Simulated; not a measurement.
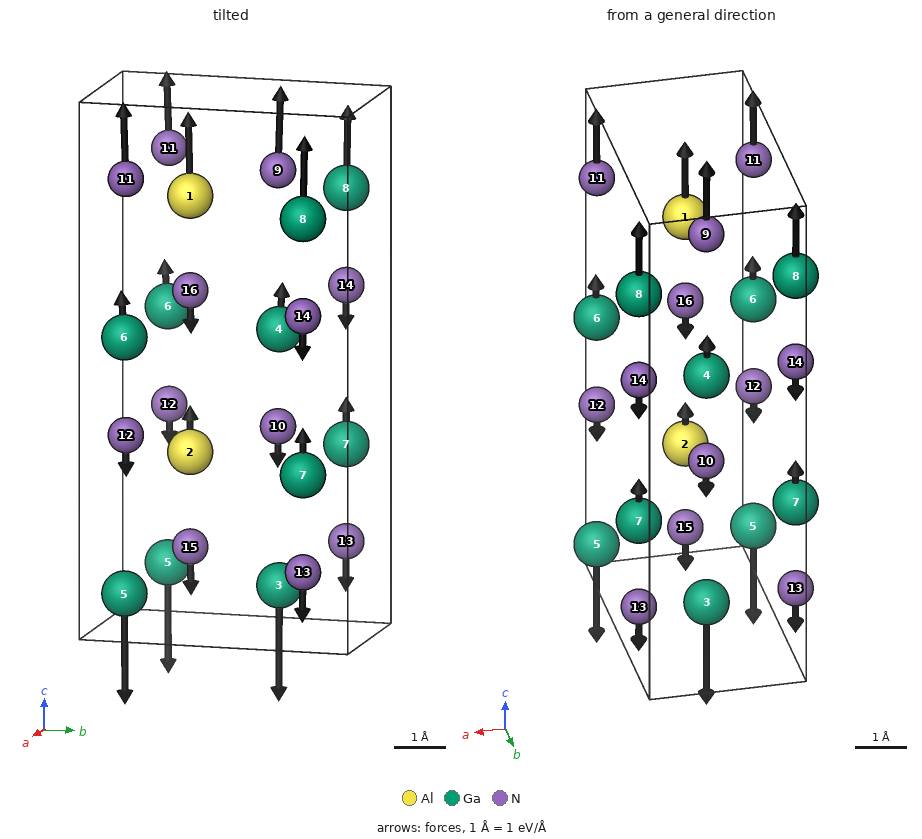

The crystal in a spheres-only representation, seen slightly off an axis and from a general direction. One simulation cell is framed, with atoms on its boundary repeated. The arrows are the computed forces on the atoms.

System: AlGa3N4. Theory: DFT PBEsol, scalar-relativistic, plane waves, PAW. Numerical settings: a basis cut at 420 eV, an 8×5×3 grid in reciprocal space, Gaussian smearing of 0.05 eV, no spin polarisation.

**Is the structure at a minimum of the energy?**

No. The atoms still feel forces of up to about 1.9 eV/Å, far above a usual threshold of 0.01 to 0.03 eV/Å.

Origin of the cell: a structure listed in the Materials Project. The crystal was then opened or pressed together across a cut. A calculation with the program used it as input.

Time and hardware: the PBEsol single point behind this (16 atoms in its input) took 28 s on 2 threads of Arm Neoverse V2, with a peak memory of 0.71 GiB. The host was shared with other jobs. The program was a development build.
